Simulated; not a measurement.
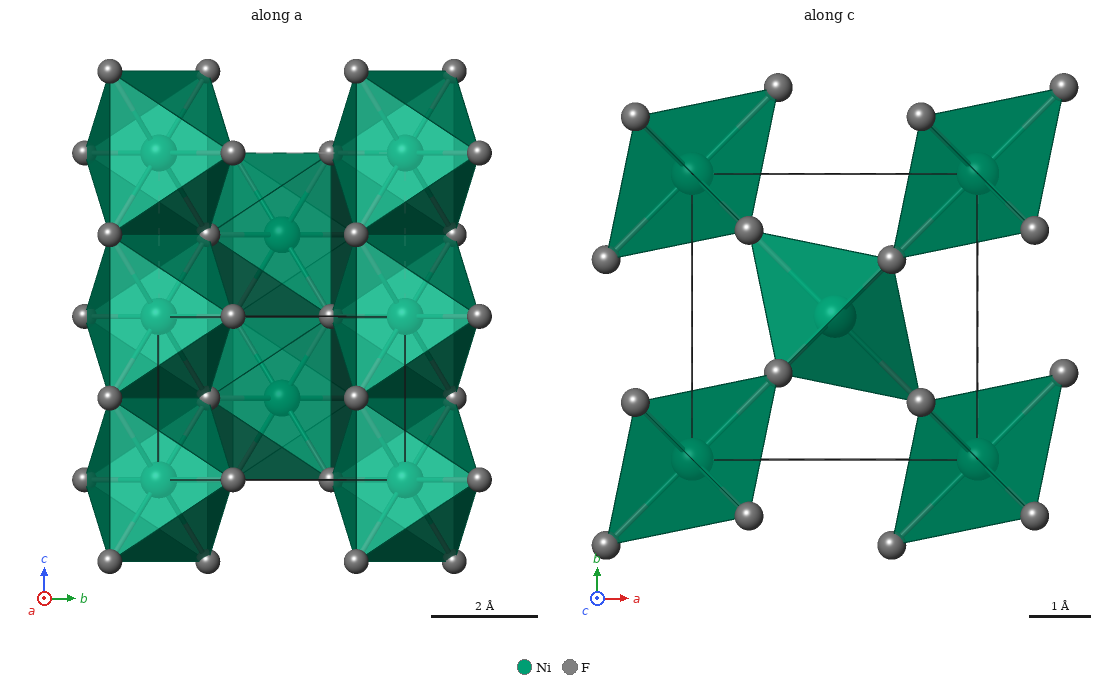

Structure drawing (polyhedral), viewed along the a axis and along the c axis. 1×1×2 cells are drawn; the solid outline is the conventional unit cell. Some neighbours outside the box are added.

NiF2, space group P4_2/mnm (No. 136), a = 4.69 Å, b = 4.69 Å, c = 3.11 Å, α = 90.00°, β = 90.00°, γ = 90.00°.

Results below were computed with an electronic-structure code, DFT, PAW plane waves, r2SCAN+U; the settings were plane waves to 500 eV, k-points on a 5×5×8 grid, Gaussian smearing of 0.24 eV, U_eff = 2.92 eV on Ni d, collinear spins. The state is antiferromagnetic, in a cell of 6 atoms.

Classify it as metallic or gapped, with the value.

Answer. An insulator at this level, with a gap of 5.16 eV on the k-mesh (the true edges may lie between mesh points, so the gap can be somewhat smaller).

What is the pressure at this volume?

Answer. The computed pressure is -2.8 GPa (stretched: it would shrink). The stress isn't hydrostatic: its largest component is 3.9 GPa in size.

Provenance: a structure as deposited in the Crystallography Open Database, scaled to 102.5 % of the listed volume; not relaxed. It was run through an electronic-structure code as a DFT input.

Time and hardware: the run behind this (6 atoms in its input) needed 80 s (wall time) on one thread of Intel Xeon 6975P-C (Granite Rapids). Launch command: `dft run input.yaml --threads 1 --pin off --max-ram 2560MiB --backend cpu --events-out ev --progress --plain --runs-dir out`. The host was shared, and the program was a development build.
